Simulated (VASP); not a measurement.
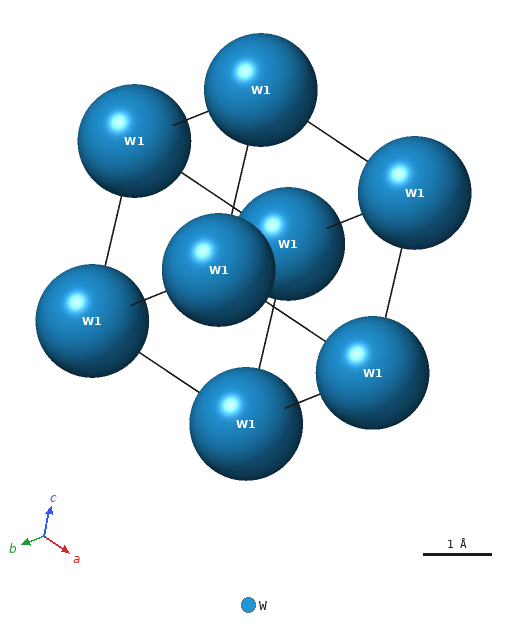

**Figure 1.** The structure as given in the input (spheres-only view of the cell of the calculation, seen at an oblique angle; atoms are numbered from 1 in the order of the input).

# What a change does: geometry relaxation on W

System: W (Im-3m, 1 atom in the cell).
Method of run 1: Kohn-Sham DFT of a periodic cell, r2SCAN, VASP PAW PBE potentials, recommended, no spin polarisation (VASP 6.6.1).

The structure derives from an entry of the Crystallography Open Database. 

INCAR, run 1:
```
SYSTEM = W
PREC = Accurate ; ENCUT = 600
EDIFF = 1E-6 ; ISMEAR = -1
SIGMA = 0.05 ; LREAL = .False.
LASPH = .True. ; NELM = 60
ALGO = Normal ; ISIF = 3
LWAVE = .False. ; LCHARG = .False.
METAGGA = R2SCAN ; LMIXTAU = .True.
IBRION = 2 ; NSW = 40
EDIFFG = -0.005
```

KPOINTS, run 1:
```
Automatic mesh
0
Gamma
  12 12 12
  0 0 0
```

POSCAR, run 1:
```
W
1.0
   -1.5823450000      1.5823450000      1.5823450000
    1.5823450000     -1.5823450000      1.5823450000
    1.5823450000      1.5823450000     -1.5823450000
W
1
Direct
    0.0000000000      0.0000000000      0.0000000000
```

Launched with:
```bash
cat potpaw_PBE.64/W_sv/POTCAR > POTCAR
mpirun -np 1 vasp_std > vasp.out
```

Hardware: 1 thread of Intel Xeon (Granite Rapids), 64 GiB of memory available, shared host.

OSZICAR and lines of OUTCAR (run 1):
```
N       E                     dE             d eps       ncg     rms          rms(c)
DAV:   1     0.449684235827E+02    0.44968E+02   -0.88304E+03  1592   0.164E+03
DAV:   2    -0.538692856215E+02   -0.98838E+02   -0.95271E+02  1713   0.369E+02
DAV:   3    -0.556230284659E+02   -0.17537E+01   -0.17291E+01  1770   0.478E+01
DAV:   4    -0.556322232808E+02   -0.91948E-02   -0.91942E-02  1722   0.387E+00
DAV:   5    -0.556323000808E+02   -0.76800E-04   -0.76801E-04  1773   0.359E-01    0.227E+01
DAV:   6    -0.507681801782E+02    0.48641E+01   -0.23182E+00  1647   0.223E+01    0.465E+00
DAV:   7    -0.515012987253E+02   -0.73312E+00   -0.18294E-01  1590   0.590E+00    0.290E+00
[...]
       N       E                     dE             d eps       ncg     rms          rms(c)
DAV:   1    -0.514787710272E+02   -0.13628E+00   -0.28826E+00  1626   0.271E+01    0.443E+00
DAV:   2    -0.513722180133E+02    0.10655E+00   -0.14173E-01  1608   0.533E+00    0.102E+00
DAV:   3    -0.513554345237E+02    0.16783E-01   -0.58258E-02  1635   0.327E+00    0.789E-01
DAV:   4    -0.513377156791E+02    0.17719E-01   -0.15368E-02  1614   0.168E+00    0.162E-01
DAV:   5    -0.513571664434E+02   -0.19451E-01   -0.86649E-03  1590   0.130E+00    0.741E-02
DAV:   6    -0.513575617577E+02   -0.39531E-03   -0.19680E-04  1608   0.201E-01    0.490E-03
DAV:   7    -0.513575640244E+02   -0.22667E-05   -0.14046E-05  1638   0.570E-02    0.350E-03
DAV:   8    -0.513575645810E+02   -0.55661E-06   -0.11391E-06  1084   0.177E-02
   3 F= -.51357565E+02 E0= -.51355926E+02  d E =-.118070E-02
[... from OUTCAR:]
  free energy    TOTEN  =       -51.35756458 eV
  energy without entropy =      -51.35428756  energy(sigma->0) =      -51.35592607
 E-fermi :  11.0331     XC(G=0): -14.9078     alpha+bet :-18.0712
  free  energy   TOTEN  =       -51.3575645810 eV
  energy  without entropy=      -51.3542875605  energy(sigma->0) =      -51.35592607
```

For run 2 the input was changed thus:
```diff
-IBRION = 2 ; NSW = 40
-EDIFFG = -0.005
+IVDW = 13 ; VDW_S6 = 1.0
+VDW_S8 = 0.6018749 ; VDW_A1 = 0.51559235
+VDW_A2 = 5.77342911 ; IBRION = 2
+NSW = 40 ; EDIFFG = -0.005
```

Predict how the results change.

The total energies belong to different models, so their difference says nothing on which is more stable or more accurate. The volume per atom goes from 15.98 to 15.89 Å³. The SCF takes 31 iterations over all geometry steps against 34.

OSZICAR and lines of OUTCAR (run 2):
```
N       E                     dE             d eps       ncg     rms          rms(c)
DAV:   1     0.449684235827E+02    0.44968E+02   -0.88304E+03  1592   0.164E+03
DAV:   2    -0.538692856215E+02   -0.98838E+02   -0.95271E+02  1713   0.369E+02
DAV:   3    -0.556230284659E+02   -0.17537E+01   -0.17291E+01  1770   0.478E+01
DAV:   4    -0.556322232808E+02   -0.91948E-02   -0.91942E-02  1722   0.387E+00
DAV:   5    -0.556323000808E+02   -0.76800E-04   -0.76801E-04  1773   0.359E-01    0.227E+01
DAV:   6    -0.507681801782E+02    0.48641E+01   -0.23182E+00  1647   0.223E+01    0.465E+00
DAV:   7    -0.515012987253E+02   -0.73312E+00   -0.18294E-01  1590   0.590E+00    0.290E+00
[...]
   2 F= -.51573948E+02 E0= -.51572350E+02  d E =0.157849E-02
       N       E                     dE             d eps       ncg     rms          rms(c)
DAV:   1    -0.513705383373E+02   -0.13320E-01   -0.32377E-01  1626   0.921E+00    0.147E+00
DAV:   2    -0.513586269328E+02    0.11911E-01   -0.16013E-02  1617   0.178E+00    0.345E-01
DAV:   3    -0.513567761632E+02    0.18508E-02   -0.64344E-03  1638   0.109E+00    0.254E-01
DAV:   4    -0.513546854960E+02    0.20907E-02   -0.18542E-03  1611   0.590E-01    0.401E-02
DAV:   5    -0.513570205764E+02   -0.23351E-02   -0.10185E-03  1590   0.451E-01    0.218E-02
DAV:   6    -0.513570460136E+02   -0.25437E-04   -0.12027E-05  1635   0.491E-02    0.182E-03
DAV:   7    -0.513570462574E+02   -0.24379E-06   -0.22645E-06  1609   0.224E-02
   3 F= -.51575661E+02 E0= -.51573966E+02  d E =-.134399E-03
[... from OUTCAR:]
  energy without entropy =      -51.35365586  energy(sigma->0) =      -51.35535106
 E-fermi :  11.1167     XC(G=0): -14.9449     alpha+bet :-18.1753
  external pressure =       -0.07 kB  Pullay stress =        0.00 kB
  free  energy   TOTEN  =       -51.5756608514 eV
  energy  without entropy=      -51.5722704491  energy(sigma->0) =      -51.57396565
```

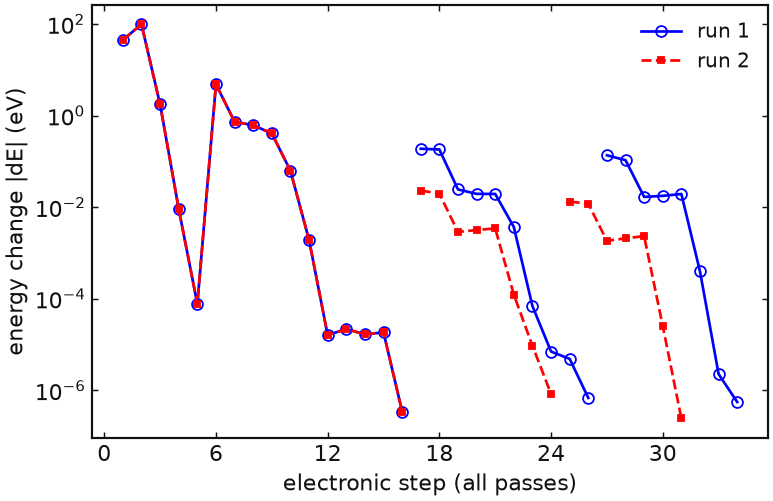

**Figure 2.** Convergence of the two runs: energy change |dE| against the electronic step. A break in a curve parts two SCF passes. Run 1 takes 34 steps in all, and run 2 takes 31.

The two runs side by side:

| quantity | run 1 | run 2 |
| --- | --- | --- |
| outcome | converged | converged |
| free energy per atom (eV) | −51.3576 | −51.5757 |
| energy per atom, smearing taken to zero (eV) | −51.3559 | −51.5740 |
| gap on the mesh (eV) | 0.00 | 0.00 |
| pressure (GPa) | 0.04 | −0.01 |
| volume per atom (Å³) | 15.98 | 15.89 |
| largest force (eV/Å) | 0.000 | 0.000 |
| SCF iterations | 34 | 31 |
| irreducible k-points | 72 | 72 |

For both runs: Spin–orbit coupling is left out, which matters for W.

Wall time of the runs: r2SCAN+D4 cell relaxation, 62 s; r2SCAN cell relaxation, 75 s. They ran on one MPI rank of Intel Xeon 6975P-C (Granite Rapids). The times give a sense of scale, and aren't a controlled comparison. The machines were shared with other jobs, which can slow a run.
